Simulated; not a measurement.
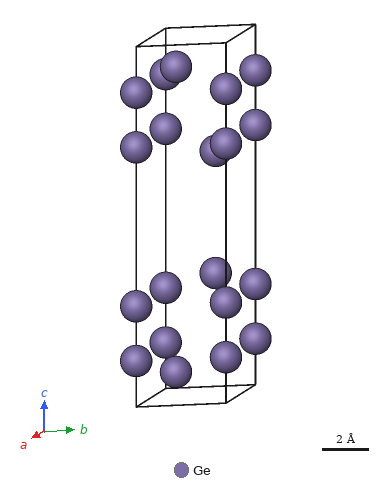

The image is a spheres-only drawing of a crystal, viewed slightly off an axis. The lines enclose the conventional unit cell; boundary atoms appear with their images. Cell: a = 4.004 Å, b = 4.004 Å, c = 16.145 Å, α = 90.00°, β = 90.00°, γ = 120.00°.

Notes on the structure:

The element is germanium. Its lattice is primitive hexagonal, its space group P-6m2 (No. 187). The cell holds eight atoms.

The structure comes from a structure listed in the Materials Project. The crystal was then opened or pressed together across a cut. An electronic-structure calculation with the program was run on it.

The PBEsol single point behind this (8 atoms in its input) took 25 s of wall time on 2 threads of Arm Neoverse V1, with a peak memory of 0.66 GiB. The host was shared, and the program was a development build.
